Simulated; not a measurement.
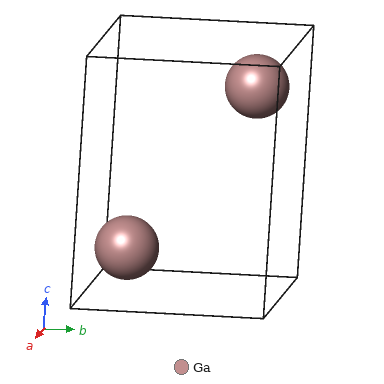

System: Ga, space group P2_1/m (No. 11). The picture shows the conventional cell.

The given structure:
```xyz
2
Lattice="2.7784 0.0000 0.0000 0.0000 3.2816 0.0000 -1.3434 0.0000 3.9903" Properties=species:S:1:pos:R:3 pbc="T T T"
Ga   -0.6607    2.4612    3.0732
Ga    2.0957    0.8204    0.9171
```

How it was computed, with an electronic-structure code: all-electron LAPW DFT, no spin polarisation; energies at scaled volumes of the given cell, shape and fractions fixed, counted from the fit's minimum, third-order Birch-Murnaghan fit. Level: PBEsol.

- k mesh: 10×8×7
- occupations: Fermi–Dirac
- smearing width: 0.05 eV
- potentials: all electron LAPW, scalar relativistic
- program settings: basis error eV/atom 0.001

What does the calculation give for the energy and pressure against volume? The volume takes the values 17.10, 17.46, 17.83, 18.19, 18.55, 18.92, 19.28 Å³/atom.

A third-order Birch–Murnaghan fit gives V0 = 18.00 Å³/atom, B0 = 60.5 GPa and B′ = 4.8. The energy is 9.28 meV/atom at volume 17.10 Å³/atom and 15.22 meV/atom at 19.28 Å³/atom; the lowest computed point is at volume 17.83 Å³/atom (0.29 meV/atom), and no other minimum shows. The pressure falls from 3.49 GPa at volume 17.10 Å³/atom to −3.56 GPa at 19.28 Å³/atom, and changes sign near 18.00 Å³/atom.

```
volume (Å³/atom)  energy (meV/atom)  pressure (GPa)
           17.10               9.28            3.49
           17.46               3.14            1.96
           17.83               0.29            0.58
           18.19               0.41           -0.64
           18.55               3.10           -1.71
           18.92               8.11           -2.68
           19.28              15.22           -3.56
```

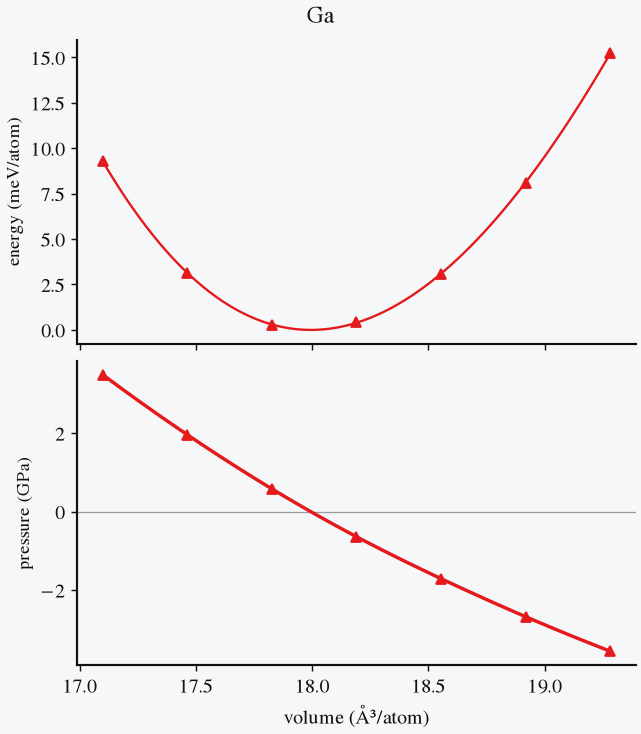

Limits of the calculation: the atomic fractions, and in a volume scan the shape, are frozen while scaling, which makes layered, chain and framework solids too stiff.

Cost: the PBEsol equation of state behind this (2 atoms in its input) needed 2.8 min of wall time on one thread of AMD EPYC 7R43 (Zen 3). The host was shared with other jobs. The program was a development build.
